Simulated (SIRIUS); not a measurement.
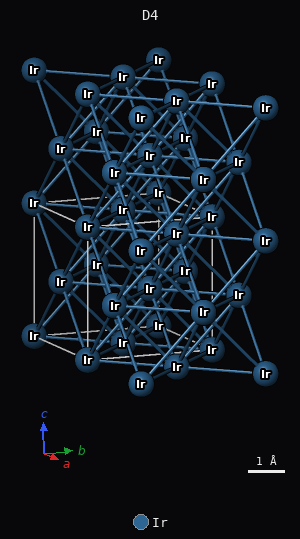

Crystalline Ir (set up in Fm-3m), relaxed (cell and atoms) with several dispersion corrections. The picture shows the result with D4. Style: ball-and-stick. Shown: the conventional cell (4 times the calculation's cell), repeated 2 × 1 × 2 with one cell outlined, slightly off an axis. Lengths and directions refer to the drawn axes.

Computed with SIRIUS 7.10.0: RPBE, dojo-sr-pbe-0.4.1-standard. (plane-wave cutoff 937.3 eV; k-point mesh 8 × 8 × 8; occupations fermi-dirac; smearing width 0.05 eV; optimiser BFGS; no spin polarisation)

```json
{"dispersion correction": "D4", "volume (Å³/atom)": "13.979", "a (Å)": "3.824"}
{"dispersion correction": "none", "volume (Å³/atom)": "14.692", "a (Å)": "3.888"}
{"dispersion correction": "D3", "volume (Å³/atom)": "14.191", "a (Å)": "3.843"}
{"dispersion correction": "D3(BJ)", "volume (Å³/atom)": "?", "a (Å)": "?"}
```

One row is withheld. What does the calculation give there?

Answer. With D3(BJ) the volume is the smallest of the series, below D4 (13.979). The calculation gives 12.998 Å³/atom (a = 3.732 Å). In order of volume: D3(BJ) < D4 < D3 < none; the spread is 13.0 %.

Whether another phase lies lower wasn't checked.

Wall time of the runs: RPBE+D3 cell relaxation, 34 s; RPBE+D4 cell relaxation, 37 s; RPBE+D3(BJ) cell relaxation, 44 s; RPBE cell relaxation, 46 s. They ran on one thread of Arm Neoverse V1. Each time covers all that its run computed. The hosts were shared with other jobs, which can slow a run.
